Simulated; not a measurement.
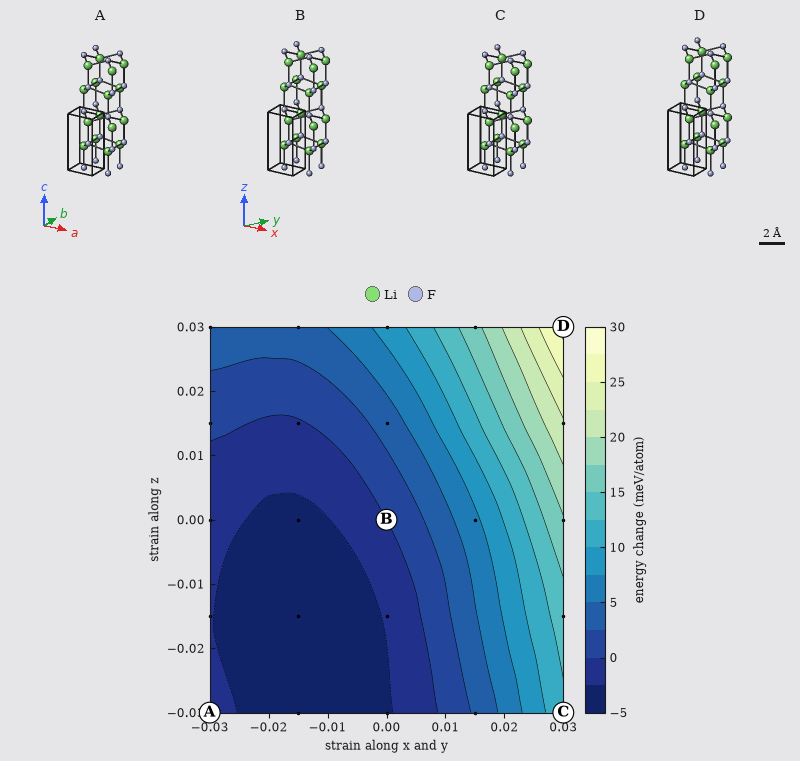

A scan of solid LiF (P6_3mc): the cell is strained equally along x and y and separately along z, with the atoms kept at their fractional coordinates. x, y and z are the Cartesian axes of the input. The map is interpolated between the computed points (dots). The lettered frames are marked on it. Style: ball-and-stick. Shown: the cell of the calculation, repeated 2 × 2 × 2 with one cell outlined, slightly off an axis.

Method: DFT LDA, scalar-relativistic, plane waves, PAW. Settings: plane-wave cutoff 420 eV; k-point mesh 9 × 9 × 6; occupations gaussian; smearing width 0.05 eV; no spin polarisation. Energies (free energies at the smearing named) are counted from the cell as listed in its source, which wasn't relaxed.

Question: Describe the energy landscape.

Answer: In pairs of (strain along x and y; strain along z): the lowest computed point lies at (−0.015, −0.015) (−4.6 meV/atom), the highest at (0.030, 0.030) (28.3 meV/atom). The valley is tilted: raising the in-plane strain is made harder by raising the strain along z. Over the ranges scanned the energy rises more along the first axis, the in-plane strain. The pressure runs from −6.8 GPa at (0.030, 0.030) to 2.9 GPa at (−0.030, −0.030). The frames lie at A (−0.030, −0.030): −1.4 meV/atom, B (0.000, 0.000): 0.0 meV/atom, C (0.030, −0.030): 11.8 meV/atom, D (0.030, 0.030): 28.3 meV/atom.

Time and hardware: 23 of the runs behind this (LDA single point; inputs of 4 atoms) took 1.3 to 2.1 s of wall time each (median 1.6 s), on one thread (processor not recorded). The program was a development build.
